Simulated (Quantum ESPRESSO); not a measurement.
**Run report: Al₅P, band-structure run (part 2 of 2)**

Continued. System: Al₅P (6 atoms in the cell). Method: Kohn-Sham DFT of a periodic cell, optB88-vdW, GBRV 1.5 PBE, no spin polarisation (Quantum ESPRESSO 7.5); cutoff 612.26 eV, 10×10×2 k-mesh, fermi-dirac of 0.1 eV. The structure was made by swapping elements on the sites of another compound; it need not be a known phase.

Geometry of the input (Å; fractional positions):
```
3.1215  0.0000  0.0000
-1.5608  2.7033  0.0000
0.0000  0.0000  15.3186
Al 0.3333  0.6667  0.0088
Al 0.0000  0.0000  0.1717
Al 0.3333  0.6667  0.3339
Al 0.0000  0.0000  0.4954
Al 0.3333  0.6667  0.6572
P  0.0000  0.0000  0.8330
```

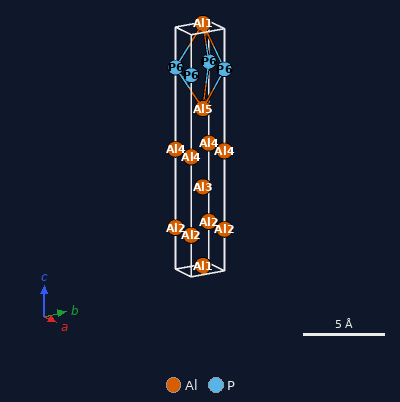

The structure (ball-and-stick view of the cell of the calculation, seen slightly off an axis; atoms are numbered from 1 in the order of the input). An atom can appear more than once, as a periodic image.

### The program's output, continued
```
     %%%%%%%%%%%%%%%%%%%%%%%%%%%%%%%%%%%%%%%%%%%%%%%%%%%%%%%%%%%%%%%%%%%%%%%%
     %                                                                      %
     %  vdW-DF NEWS:                                                        %
     %                                                                      %
     %  * vdW-DF3 is now available. DOI: 10.1021/acs.jctc.0c00471           %
     %    use with input_dft = 'vdW-DF3-opt1' or 'vdW-DF3-opt2'             %
     %                                                                      %
     %  * Unscreened and range-separated hybrid vdW-DF-cx functionals       %
     %    DOI: 10.1063/1.4986522 and 10.1088/1361-648X/ac2ad2               %
     %    use with input_dft = 'vdW-DF-cx0'    and 'vdW-DF-ahcx'            %
     %  * Unscreened and range-separated hybrid vdW-DF2-b86r functionals    %
     %    DOI: 10.1063/1.4986522 and DOI: 10.1103/PhysRevX.12.041003        %
     %    use with input_dft = 'vdW-DF2-br0' and 'vdW-DF2-ahbr'             %
     %                                                                      %
     %%%%%%%%%%%%%%%%%%%%%%%%%%%%%%%%%%%%%%%%%%%%%%%%%%%%%%%%%%%%%%%%%%%%%%%%

     Starting wfcs are   24 randomized atomic wfcs

     Self-consistent Calculation

     iteration #  1     ecut=    45.00 Ry     beta= 0.50
     Davidson diagonalization with overlap
     ethr =  1.00E-02,  avg # of iterations =  2.9

     Threshold (ethr) on eigenvalues was too large:
     Diagonalizing with lowered threshold

     Davidson diagonalization with overlap
     ethr =  5.92E-04,  avg # of iterations =  2.1

     total energy              =     -49.28755318 Ry
     estimated scf accuracy    <       0.13154635 Ry

     iteration #  2     ecut=    45.00 Ry     beta= 0.50
     Davidson diagonalization with overlap
     ethr =  6.58E-04,  avg # of iterations =  5.3

     total energy              =     -48.76479678 Ry
     estimated scf accuracy    <      17.40590681 Ry

     iteration #  3     ecut=    45.00 Ry     beta= 0.50
     Davidson diagonalization with overlap
     ethr =  6.58E-04,  avg # of iterations =  6.0

     total energy              =     -49.36169891 Ry
     estimated scf accuracy    <       0.00857874 Ry

     iteration #  4     ecut=    45.00 Ry     beta= 0.50
     Davidson diagonalization with overlap
     ethr =  4.29E-05,  avg # of iterations =  5.6

     total energy              =     -49.35964334 Ry
     estimated scf accuracy    <       0.02661914 Ry

     iteration #  5     ecut=    45.00 Ry     beta= 0.50
     Davidson diagonalization with overlap
     ethr =  4.29E-05,  avg # of iterations =  4.5

     total energy              =     -49.36098867 Ry
     estimated scf accuracy    <       0.04895549 Ry

     iteration #  6     ecut=    45.00 Ry     beta= 0.50
     Davidson diagonalization with overlap
     ethr =  4.29E-05,  avg # of iterations =  3.0

     total energy              =     -49.36308286 Ry
     estimated scf accuracy    <       0.00033679 Ry

     iteration #  7     ecut=    45.00 Ry     beta= 0.50
     Davidson diagonalization with overlap
     c_bands:  1 eigenvalues not converged
     ethr =  1.68E-06,  avg # of iterations =  6.8

     total energy              =     -49.36316494 Ry
     estimated scf accuracy    <       0.00008038 Ry

     iteration #  8     ecut=    45.00 Ry     beta= 0.50
     Davidson diagonalization with overlap
     ethr =  4.02E-07,  avg # of iterations =  3.2

     total energy              =     -49.36318311 Ry
     estimated scf accuracy    <       0.00001288 Ry

     iteration #  9     ecut=    45.00 Ry     beta= 0.50
     Davidson diagonalization with overlap
     ethr =  6.44E-08,  avg # of iterations =  3.4

     total energy              =     -49.36318759 Ry
     estimated scf accuracy    <       0.00000597 Ry

     iteration # 10     ecut=    45.00 Ry     beta= 0.50
     Davidson diagonalization with overlap
     ethr =  2.98E-08,  avg # of iterations =  1.4

     total energy              =     -49.36318828 Ry
     estimated scf accuracy    <       0.00000136 Ry

     iteration # 11     ecut=    45.00 Ry     beta= 0.50
     Davidson diagonalization with overlap
     ethr =  6.78E-09,  avg # of iterations =  2.0

     total energy              =     -49.36318844 Ry
     estimated scf accuracy    <       0.00000006 Ry

     iteration # 12     ecut=    45.00 Ry     beta= 0.50
     Davidson diagonalization with overlap
     ethr =  3.08E-10,  avg # of iterations =  3.1

     total energy              =     -49.36318847 Ry
     estimated scf accuracy    <          6.4E-09 Ry

     iteration # 13     ecut=    45.00 Ry     beta= 0.50
     Davidson diagonalization with overlap
     ethr =  3.20E-11,  avg # of iterations =  3.2

     total energy              =     -49.36318847 Ry
     estimated scf accuracy    <          2.6E-09 Ry

     iteration # 14     ecut=    45.00 Ry     beta= 0.50
     Davidson diagonalization with overlap
     ethr =  1.29E-11,  avg # of iterations =  1.4

     End of self-consistent calculation

          k = 0.0000 0.0000 0.0000 (  4477 PWs)   bands (ev):

    -6.2665  -3.9840  -3.4436  -2.2209  -1.4766   0.8532   1.5226   4.9947
     5.4955   8.7105   8.7105   9.7707  10.8760  13.6999  13.7000  14.1839

          k = 0.0000 0.0000-0.1019 (  4454 PWs)   bands (ev):

    -6.2664  -4.0251  -3.2761  -2.5949  -0.8206  -0.1265   3.0268   3.1618
     7.2644   8.0824   8.7105   8.7105  12.4058  13.6936  13.6936  13.7716

          k = 0.0000 0.1155 0.0000 (  4451 PWs)   bands (ev):

    -6.0978  -3.7830  -3.2428  -2.0232  -1.2794   1.0491   1.7044   5.1623
     5.6698   7.7235   8.4427   9.8664  11.0061  11.4718  11.9978  12.6155

          k = 0.0000 0.1155-0.1019 (  4450 PWs)   bands (ev):

    -6.0977  -3.8236  -3.0765  -2.3955  -0.6247   0.0668   3.2050   3.3467
     7.4127   7.6750   8.3041   8.4427  11.4121  12.0184  12.3332  12.6030

          k = 0.0000 0.2309 0.0000 (  4451 PWs)   bands (ev):

    -5.6032  -3.1813  -2.6418  -1.4326  -0.6904   1.6301   2.2440   5.5712
     5.6453   6.3532   7.8612   8.4483   8.9008   9.9866  10.1654  11.0710

          k = 0.0000 0.2309-0.1019 (  4442 PWs)   bands (ev):

    -5.6031  -3.2205  -2.4798  -1.7988  -0.0409   0.6429   3.7288   3.8800
     5.6999   7.7869   7.8612   8.4340   8.7328   9.1612   9.8545  11.2644

          k = 0.0000 0.3464 0.0000 (  4451 PWs)   bands (ev):

    -4.8302  -2.1844  -1.6460  -0.4607   0.2821   2.5135   3.1137   3.6170
     5.6554   6.0786   6.4116   7.0413   7.2893   7.4476   8.2402  10.1293

          k = 0.0000 0.3464-0.1019 (  4448 PWs)   bands (ev):

    -4.8301  -2.2207  -1.4932  -0.8111   0.9080   1.5875   3.4690   4.5423
     4.9361   5.6188   6.3098   6.9159   7.2893   8.5070   8.5505   9.7137

          k = 0.0000 0.4619 0.0000 (  4463 PWs)   bands (ev):

    -3.9352  -0.8070  -0.2684   0.7925   1.6119   1.7584   3.1735   3.6537
     4.0564   4.2269   4.8664   5.5728   6.9004   7.4753   7.7163   8.5524

          k = 0.0000 0.4619-0.1019 (  4466 PWs)   bands (ev):

    -3.9352  -0.8364  -0.1459   0.5515   1.5179   2.4852   2.8318   3.1492
     3.8649   4.4482   5.5480   5.9855   6.3968   6.9004   7.2415   9.2551

          k = 0.0000-0.5774 0.0000 (  4448 PWs)   bands (ev):

    -3.4411   0.5988   0.8155   1.2186   1.3424   1.8199   2.4601   2.9467
     3.0672   3.7532   5.2327   5.6852   5.7957   6.7646   7.1788   8.8612

          k = 0.0000-0.5774-0.1019 (  4448 PWs)   bands (ev):

    -3.4411   0.6646   0.6892   1.2608   1.4444   1.9893   2.0529   2.6461
     3.8475   4.0213   4.3657   5.1474   6.7646   6.9276   7.4134   8.4323

          k = 0.1000 0.1732 0.0000 (  4465 PWs)   bands (ev):

    -5.7659  -3.3816  -2.8419  -1.6289  -0.8863   1.4379   2.0653   5.4888
     5.9197   6.5359   7.7665   9.8511   9.8867  10.3052  10.4210  11.0568

          k = 0.1000 0.1732-0.1019 (  4454 PWs)   bands (ev):

    -5.7658  -3.4213  -2.6783  -1.9974  -0.2347   0.4515   3.5563   3.7090
     6.3974   7.6860   7.7611   8.6382   9.8295  10.2942  10.4659  10.9403

          k = 0.1000 0.2887 0.0000 (  4453 PWs)   bands (ev):

    -5.1288  -2.5821  -2.0433  -0.8466  -0.1052   2.1929   2.7726   4.5267
     6.0831   6.7426   6.9030   7.1540   7.6484   8.7705   9.0413   9.3828

          k = 0.1000 0.2887-0.1019 (  4454 PWs)   bands (ev):

    -5.1287  -2.6197  -1.8863  -1.2050   0.5352   1.2127   4.1809   4.2326
     4.8334   6.8225   7.0983   7.7803   7.9383   8.7675   9.0268   9.2425

          k = 0.1000 0.4041 0.0000 (  4452 PWs)   bands (ev):

    -4.2737  -1.3929  -0.8551   0.2967   1.0496   2.4821   3.5538   3.7613
     4.5137   5.0283   6.0268   6.2900   6.4520   7.5649   7.9283   8.2938

          k = 0.1000 0.4041-0.1019 (  4444 PWs)   bands (ev):

    -4.2737  -1.4263  -0.7135  -0.0280   1.5895   2.3227   2.7091   4.4695
     5.0659   5.1639   5.6202   5.9229   6.1794   7.5358   8.1162   8.2938

          k = 0.1000 0.5196 0.0000 (  4449 PWs)   bands (ev):

    -3.4958   0.1475   0.6928   1.0435   2.0059   2.2404   2.4834   2.7682
     3.9330   4.3882   4.9764   5.2173   5.8372   6.8875   7.4478   7.9215

          k = 0.1000 0.5196-0.1019 (  4444 PWs)   bands (ev):

    -3.4958   0.1312   0.6977   1.2709   1.4950   2.1773   2.9077   3.3436
     3.4036   3.8301   5.2325   5.5885   5.8402   6.9814   7.1094   7.8890

          k = 0.2000 0.3464 0.0000 (  4440 PWs)   bands (ev):

    -4.3975  -1.5895  -1.0518   0.1144   0.8598   2.8721   3.6153   3.6623
     5.2866   5.9713   6.3746   6.5248   6.7373   7.0784   7.5855   7.6246

          k = 0.2000 0.3464-0.1019 (  4458 PWs)   bands (ev):

    -4.3975  -1.6239  -0.9058  -0.2224   1.4557   2.1435   3.3261   4.9929
     5.2739   5.5002   5.9250   6.4856   6.6389   7.1660   7.2410   7.7244

          k = 0.2000 0.4619 0.0000 (  4430 PWs)   bands (ev):

    -3.5777  -0.2189   0.3194   1.3106   2.1726   2.1761   3.7081   4.1820
     4.2983   4.6798   4.6889   5.4461   5.7294   6.0848   6.2648   7.3370

          k = 0.2000 0.4619-0.1019 (  4452 PWs)   bands (ev):

    -3.5777  -0.2453   0.4277   1.1313   1.8952   3.0458   3.3476   3.7046
     4.2337   4.5334   4.9676   5.6753   5.9547   6.3788   6.5507   6.9727

          k = 0.2000 0.5774 0.0000 (  4442 PWs)   bands (ev):

    -3.1479   1.1581   1.3833   1.8063   1.8985   2.3739   3.0026   3.4741
     3.6178   4.1111   4.2946   5.5144   5.6197   6.0790   6.3305   6.3564

          k = 0.2000 0.5774-0.1019 (  4434 PWs)   bands (ev):

    -3.1479   1.2227   1.2605   1.8207   2.0237   2.5551   2.6029   3.1980
     3.9590   4.4792   4.5722   4.9204   5.4894   5.6904   6.1934   6.7418

          k = 0.3000 0.5196 0.0000 (  4390 PWs)   bands (ev):

    -3.0268   1.2833   1.8329   1.8425   2.8701   3.0885   3.1710   3.3943
     3.7409   3.7470   4.2383   4.8158   5.0640   5.4055   6.0436   6.1595

          k = 0.3000 0.5196-0.1019 (  4416 PWs)   bands (ev):

    -3.0268   1.2914   1.6375   2.2361   2.6105   2.8902   3.0251   3.6832
     3.7794   4.1487   4.4304   4.5008   4.8120   5.0918   6.1831   6.3117

     the Fermi energy is     5.4151 ev

!    total energy              =     -49.36318847 Ry
     estimated scf accuracy    <          8.7E-10 Ry
     smearing contrib. (-TS)   =      -0.00720163 Ry
     internal energy E=F+TS    =     -49.35598685 Ry

     The total energy is F=E-TS. E is the sum of the following terms:
     one-electron contribution =      10.73603480 Ry
     hartree contribution      =       2.99975181 Ry
     xc contribution           =     -27.05311661 Ry
     ewald contribution        =     -36.03865684 Ry

     convergence has been achieved in  14 iterations

     Forces acting on atoms (cartesian axes, Ry/au):

     atom    1 type  1   force =     0.00000000    0.00000000   -0.01197146
     atom    2 type  1   force =     0.00000000    0.00000000    0.00091546
     atom    3 type  1   force =     0.00000000   -0.00000000   -0.00051730
     atom    4 type  1   force =     0.00000000    0.00000000   -0.00098734
     atom    5 type  1   force =     0.00000000    0.00000000    0.01273365
     atom    6 type  2   force =     0.00000000   -0.00000000   -0.00017302

     Total force =     0.017538     Total SCF correction =     0.000043

     Computing stress (Cartesian axis) and pressure

          total   stress  (Ry/bohr**3)                   (kbar)     P=      -93.41
  -0.00066951   0.00000000   0.00000000          -98.49        0.00        0.00
   0.00000000  -0.00066951   0.00000000            0.00      -98.49        0.00
   0.00000000   0.00000000  -0.00056598            0.00        0.00      -83.26

=------------------------------------------------------------------------------=
   JOB DONE.
=------------------------------------------------------------------------------=
```

### Results in brief

```tsv
quantity	value
outcome	converged
space group (tolerance 0.01 Å)	P3m1 (156)
electrons treated	20
free energy	−671.6204 eV
Fermi energy	5.415 eV
gap on the k-point mesh	none (metallic)
pressure	−9.34 GPa
largest force (length of the vector)	0.327 eV/Å
hardware	1 thread of Intel Xeon (Granite Rapids), 16 GiB of memory available, shared host
wall time	3.6 min
peak memory	0.43 GiB
```

Further notes kept with the run: potentials made for another functional. Notes on the run: eigenvalues not converged. Points of doubt noted for this run: potentials made for another functional. The cell is under a tension of 9.3 GPa at this level, so it is not at its volume of zero pressure.
